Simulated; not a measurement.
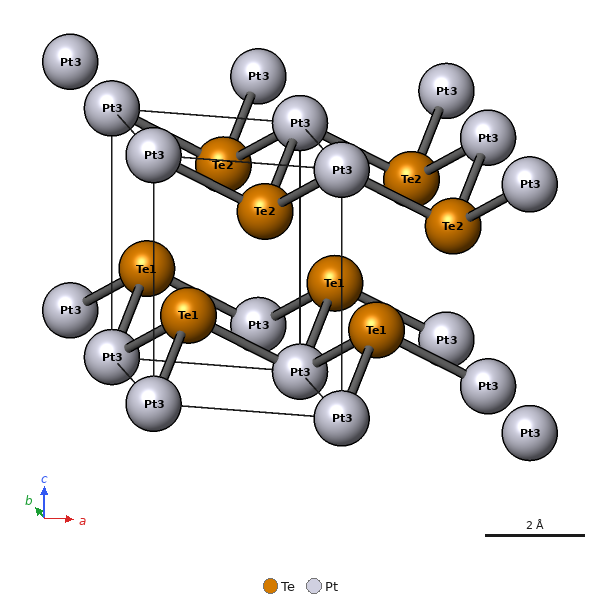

Fig. 1: The structure (ball-and-stick view of the cell of the calculation, repeated 2 × 2 × 1, seen slightly off an axis; atoms are numbered from 1 in the order of the input).

## Single-point calculation, with input and output: PtTe₂

The run: single-point calculation of PtTe₂ (3 atoms in the cell). Method and program: DFT PBE+D3(BJ), scalar-relativistic, plane waves, PAW, no spin polarisation.

The structure derives from an entry of the Crystallography Open Database. Figures and captions count atoms from 1; the log counts them from 0 in places.

### The input
```yaml
crystal:
  lattice:
    - [4.01, 0.0, 0.0]
    - [-2.005, 3.4727618692, 0.0]
    - [0.0, 0.0, 5.201]
  atoms:
    - { symbol: Te, position: [0.3333333333, 0.6666666667, 0.25] }
    - { symbol: Te, position: [0.6666666667, 0.3333333333, 0.75] }
    - { symbol: Pt, position: [0.0, 0.0, 0.0] }
basis:
  ecutwfc: 420
kpoints:
  mp_grid: { grid: [6, 6, 4] }
hamiltonian:
  xc: pbe
  dispersion: d3bj
scf:
  occupations: { method: gaussian, width: 0.1 }
output:
  forces: true
  stress: true
  eigenvalues: true
```

Launched with:
```bash
dft run input.yaml --threads 2 --pin off --max-ram 5120MiB --backend cpu --events-out ev --progress --plain --runs-dir out
```

### The program's output
```
Engine: dft, aarch64-unknown-linux-gnu
Pseudopotentials: kind: paw
Pseudopotential: Te, paw, valence charge 16, recommended cutoff 420 eV (normal), Te.paw
Pseudopotential: Pt, paw, valence charge 18, recommended cutoff 420 eV (normal), Pt.paw
Functional definition: PBE
  parameter kappa = 0.804
  parameter beta = 0.06672455060314922
  exchange = pbe_x(kappa = kappa, mu = beta*pi^2/3)
  correlation = pbe_c(beta = beta)
Crystal: 3 atoms, lattice volume = 72.428 Å³
Basis set: ecut = 420 eV, 1409 PW (Γ), exchange–correlation on 54×54×72 points (8 copies of the dense FFT grid, shifted against one another)
Bands: 30, of which v1, the nominal top of the filled ones, is band 25 counted from 1 (24 counted from 0)
Symmetry: 12 space group operations
Space group: P-3m1 (ITA 164), of the structure as read, at distance tolerance 4.2e-5 Å
k-points: 24 of 144
Non-local potential: Te, projectors of the file, l = 0: 2, l = 1: 2, l = 2: 2, l = 3: 2
Non-local potential: Pt, projectors of the file, l = 0: 3, l = 1: 2, l = 2: 2, l = 3: 1
PAW form: soft (Blöchl's): semilocal exchange-correlation on the pseudo side does not see the compensation charge
PAW one-centre angular grid: Te, 590 points (default); XC on 64 Gauss nodes
PAW one-centre angular grid: Pt, 590 points (default); XC on 64 Gauss nodes
Initial density: superposition of atomic densities (neutral atoms: chi_scale 0, normalization atom), corrected by the library's trained network
Initial wavefunctions: pseudopotential atomic-orbital guess
Functional: x = pbe(κ = 0.804, μ = 0.2195149727645171), c = pbe(β = 0.06672455060314922)
SCF iter   1: F=—  HF=-26485.644976 eV  |F-HF|=—  |Δ(HF+E_count)|=         —  Δρ=2.76e-3  dr2=5.32e-3  ethr=1.77e-3  ⟨swp⟩=6.2  Hψ=3105  notcnv=0
preconditioner: auto → LDOS  [metal: Δε(μ)=0.084 eV  Ē_g=9.204 eV  σ=0.100 eV  W_gap=0.45  n_scr=22 (ndim 8)  ℏωp=20.5 eV  f_vac=0.015  D(μ)=0.70/eV (n_scr^D=2)  β→1.0]
SCF iter   2: F=—  HF=-26485.646674 eV  |F-HF|=—  |Δ(HF+E_count)|=   1.70e-3  Δρ=2.66e-3  dr2=7.08e-3  ethr=1.06e-5  ⟨swp⟩=2.0  Hψ=1524  notcnv=0  defer=1
SCF iter   3: F=—  HF=-26485.644855 eV  |F-HF|=—  |Δ(HF+E_count)|=   1.82e-3  Δρ=3.73e-4  dr2=1.09e-4  ethr=1.06e-5  ⟨swp⟩=2.0  Hψ=1272  notcnv=0  defer=1
SCF iter   4: F=—  HF=-26485.644831 eV  |F-HF|=—  |Δ(HF+E_count)|=   2.35e-5  Δρ=7.91e-5  dr2=7.85e-6  ethr=2.17e-7  ⟨swp⟩=2.0  Hψ=1273  notcnv=0  defer=1
SCF iter   5: F=—  HF=-26485.644820 eV  |F-HF|=—  |Δ(HF+E_count)|=   1.17e-5  Δρ=2.42e-5  dr2=8.05e-7  ethr=1.57e-8  ⟨swp⟩=2.0  Hψ=1208  notcnv=0  defer=1
SCF iter   6: F=-26485.644820 eV  HF=-26485.644820 eV  |F-HF|=3.97e-10  |Δ(HF+E_count)|=   1.25e-7  Δρ=4.52e-6  dr2=1.80e-8  ethr=2.00e-10  ⟨swp⟩=8.4  Hψ=3236  notcnv=0
SCF 1 converged in 6 iterations: F = -26485.644820 eV  dr2 = 1.80e-8
  greatest PAW one-centre occupation: 1.000 electrons in one spin orbital (limit 2), on the Pt atom at site 2 (counted from 0), in its partial waves of l = 0
SCF converged after 6 iterations
Free energy (F): -26485.644820 eV
Harris-Foulkes:  -26485.644820 eV  (|F-HF|=3.97e-10)
Internal energy: -26485.641282 eV  (E = F + TS)
E sigma→0 (E₀):  -26485.643051 eV
Entropy (-TS):   -0.003538 eV (-1.179 meV/atom)
Fermi energy:    14.168782 eV
--- Per-component energies (eV) ---
  E_band       = -689.010562
  E_kinetic    = 1004.232962
  E_local      = -4539.172438  (includes V_loc(G=0)·N_el)
  E_nonlocal   = -421.475343
  E_hartree    = 2415.981641
  E_xc         = -513.070163
  E_vxc        = -514.826028  (∫ρ·V_xc dr)
  E_paw        = -18779.472567  (= ΣΔE_a)
  E_vpaw       = -1049.740185  (= ΣTr[D̂ρ^β])
  E_aug_tail   = -0.000138  (compensation charges beyond the density's cutoff)
  E_ewald      = -5650.971506
  E_disp       = -1.693731  (pairwise vdW)
  E_smearing   = -0.003538  (= −TS)
  E_closure    = 0.000000  (closes the sum)
  Σ components = -26485.644820   (vs F -26485.644820, Δ=0.00e0)
--- Forces (eV/Å), atoms counted from 1 ---
  atom   1  Te     0.00000000     0.00000000     1.06986809
  atom   2  Te     0.00000000    -0.00000000    -1.06986809
  atom   3  Pt    -0.00000000     0.00000000     0.00000000
  max |Σ_I F_I| component: 2.89e-19 eV/Å
--- Stress (GPa, compression-positive) ---
        5.325808       0.000000      -0.000000
       -0.000000       5.325808       0.000000
       -0.000000       0.000000       3.841792
  P = ⅓ Tr σ = 4.8311 GPa (48.311 kbar)
--- Band table (eV; the first three rows and the last of 24) ---
  k-point 0: bands = ["-85.2386", "-39.5245", "-39.5245", "-39.3959", "-23.5181", "-23.5181", "-23.5032", "-23.5029", "-23.5029", "-23.5022", "-23.5022", "-23.4993", "-23.4909", "-23.4909", "-0.1935", "3.3711", "7.1988", "8.0053", "8.0053", "10.0799", "10.0799", "11.3595", "13.5402", "13.5402", "15.2909", "15.2909", "15.4849", "16.8384", "18.5224", "19.9899"]
  k-point 1: bands = ["-85.2386", "-39.5245", "-39.5245", "-39.3960", "-23.5157", "-23.5157", "-23.5050", "-23.5050", "-23.5026", "-23.5022", "-23.5022", "-23.4998", "-23.4913", "-23.4913", "0.0688", "2.5624", "8.0432", "8.0432", "8.2360", "10.0623", "10.0623", "11.4593", "13.2136", "13.2136", "14.2185", "15.8302", "15.8302", "17.2878", "19.3405", "19.6159"]
  k-point 2: bands = ["-85.2386", "-39.5245", "-39.5245", "-39.3960", "-23.5116", "-23.5116", "-23.5082", "-23.5082", "-23.5029", "-23.5029", "-23.5015", "-23.5008", "-23.4914", "-23.4914", "0.5126", "1.7233", "8.0821", "8.0821", "9.3017", "10.0466", "10.0466", "11.8158", "12.7493", "12.9579", "12.9579", "16.4058", "16.4058", "18.1673", "19.1192", "19.1192"]
  k-point 23: bands = ["-85.2385", "-39.5271", "-39.5271", "-39.3957", "-23.5111", "-23.5111", "-23.5081", "-23.5079", "-23.5012", "-23.5011", "-23.5011", "-23.4947", "-23.4925", "-23.4925", "2.2286", "2.2286", "7.7959", "7.7959", "7.8200", "9.8578", "9.8578", "10.0115", "10.3664", "11.2830", "11.2830", "16.5704", "16.5704", "19.9714", "20.8895", "20.8895"]
```

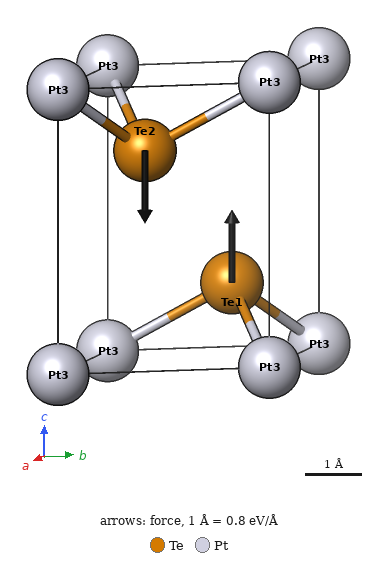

Fig. 2: Forces on the atoms as black arrows (ball-and-stick view of the cell of the calculation, seen slightly off an axis; atoms are numbered from 1 in the order of the input). The largest act on Te1, Te2 (1.07 eV/Å). The geometry is not a stationary point of this energy.

### Results in brief

```csv
quantity,value
outcome,converged
space group (tolerance 0.01 Å),P-3m1 (164)
electrons treated,50
free energy,−26485.6448 eV
Fermi energy,14.169 eV
gap on the k-point mesh,none (metallic)
pressure,4.83 GPa
largest force (length of the vector),1.070 eV/Å
hardware,"2 threads of Arm Neoverse V1, 24 GiB of memory available, shared host"
wall time,1.5 s (CPU time 2.8 s)
peak memory,0.36 GiB
```

Spin–orbit coupling is left out, which matters for Pt.
